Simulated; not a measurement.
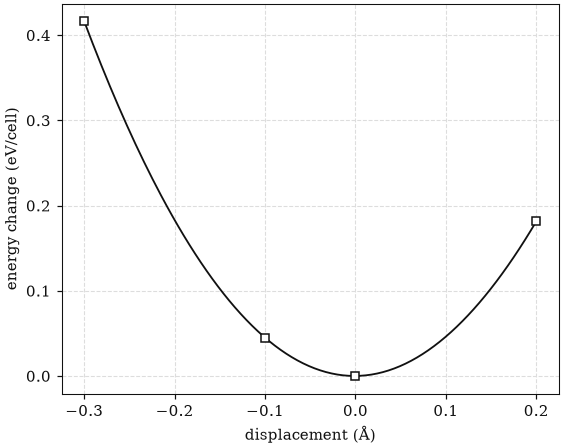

Computed with an electronic-structure code: one atom of a crystal moved along a line, all else fixed, by plane-wave density functional theory with PAW datasets, free energies less that of the undisturbed cell; scalar-relativistic. Level: PBE, no spin polarisation.

- wave cutoff: 420 eV
- k mesh: 10×10×10
- occupations: Gaussian
- smearing width: 0.15 eV
- k shift: (0, 0, 0) (mesh steps)
- start: relaxed
- moved atom: 1
- direction: (0, 0, 1) (Cartesian unit vector)

The given structure:
```yaml
crystal:
  lattice:
    - [5.44683, 0.00000, 0.00000]
    - [0.00000, -5.44683, 0.00000]
    - [0.00000, 0.00000, -5.44683]
  atoms:
    - { symbol: Si, position: [0.25000, 0.25000, 0.25000] }
    - { symbol: Si, position: [0.75000, 0.75000, 0.25000] }
    - { symbol: Si, position: [0.75000, 0.25000, 0.75000] }
    - { symbol: Si, position: [0.25000, 0.75000, 0.75000] }
    - { symbol: Si, position: [0.75000, 0.75000, 0.75000] }
    - { symbol: Si, position: [0.25000, 0.25000, 0.75000] }
    - { symbol: Si, position: [0.25000, 0.75000, 0.25000] }
    - { symbol: Si, position: [0.75000, 0.25000, 0.25000] }
    - { symbol: Ni, position: [0.00000, 0.50000, 0.50000] }
    - { symbol: Ni, position: [0.50000, 0.00000, 0.50000] }
    - { symbol: Ni, position: [0.50000, 0.50000, 0.00000] }
    - { symbol: Ni, position: [0.00000, 0.00000, 0.00000] }
```

Energy change against displacement for Si₂Ni, space group Fm-3m (No. 225).

The energy rises on both sides of the starting structure, which is therefore the lowest of these points. The energy change is 0.4160 eV/cell at displacement −0.3 Å and 0.1814 eV/cell at 0.2 Å; the lowest computed point is at displacement 0.0 Å (0.0000 eV/cell), and no other minimum shows among the points.

Limits of the calculation: no spin polarisation, a magnetic state may lie lower.

Cost: 4 of the runs behind this (PBE single point; inputs of 12 atoms) took 30 s to 2 min of wall time each, on one thread of Intel Xeon Platinum 8488C (Sapphire Rapids). Launch command: `dft run input.yaml --threads 1 --pin off --max-ram 2560MiB --backend cpu --events-out ev --progress --plain --runs-dir out`. The hosts were shared, and the program was a development build.
